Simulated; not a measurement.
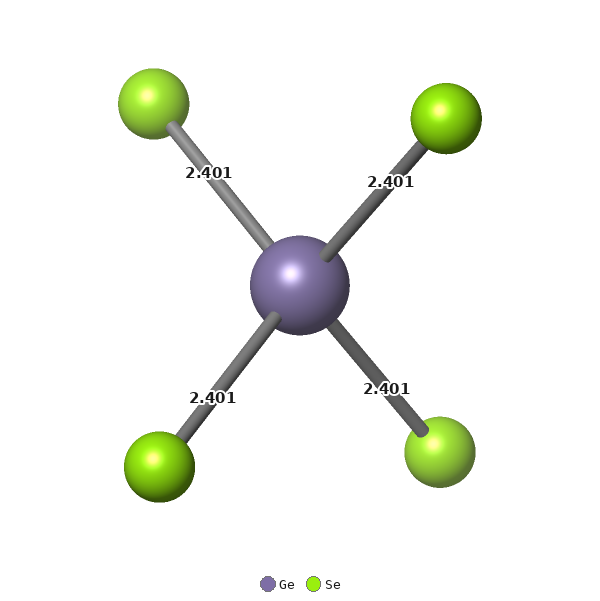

The surroundings of site Ge1 (at 0.500, 0.500, 0.000) in GeSe2 in space group I-42d, with bond lengths in Å.

Origin of the cell: the geometry relaxed with DFT PBE, scalar-relativistic, plane waves, PAW.

```
CELL_PARAMETERS angstrom
6.06743 0.00000 0.00000
0.00000 6.06743 0.00000
0.00000 0.00000 9.65137
ATOMIC_POSITIONS crystal
Ge 0.50000 0.50000 0.00000
Ge 0.50000 0.00000 0.25000
Se 0.73371 0.25000 0.12500
Se 0.75000 0.76629 0.37500
Se 0.26629 0.75000 0.12500
Se 0.25000 0.23371 0.37500
Ge 0.00000 0.00000 0.50000
Ge 0.00000 0.50000 0.75000
Se 0.23371 0.75000 0.62500
Se 0.25000 0.26629 0.87500
Se 0.76629 0.25000 0.62500
Se 0.75000 0.73371 0.87500
```

Bond valence s = exp((R0 − d)/b), R0 fitted to published crystal structures with b = 0.37 Å; R0 in Å: Ge4+–Se 2.346.

> Calculate the bond-valence sum of Ge1 from the bonds drawn.

4 × 0.862 = 3.45 v.u., against a formal valence of 4: underbonded (bonds long for this ion) by 0.55.

> And over the whole structure?

```json
{"site": "Ge1", "x, y, z": "0.500, 0.500, 0.000", "formal valence": "+4", "bond-valence sum": "3.47", "difference": "-0.53"}
{"site": "Se1", "x, y, z": "0.734, 0.250, 0.125", "formal valence": "−2", "bond-valence sum": "1.74", "difference": "-0.26"}
```

These sums include all anions within 5 Å. The global instability index (root mean square of the differences over all atoms) is 0.37 v.u.: above 0.2, which by the usual rule of thumb marks a strained structure, or a parameter that doesn't suit the bond. Cells relaxed with PBE tend to have slightly long bonds, which would lower such sums; a cell held at other lengths needn't follow.

A run of the PBE cell relaxation behind this (6 atoms in its input) took 20 s of wall time on 4 threads of Arm Neoverse V1, with a peak memory of 0.67 GiB. The command was `dft run input.yaml --threads 4 --pin off --max-ram 9216MiB --backend cpu --events-out ev --progress --plain --runs-dir out`. The host was shared, and the program was a development build.
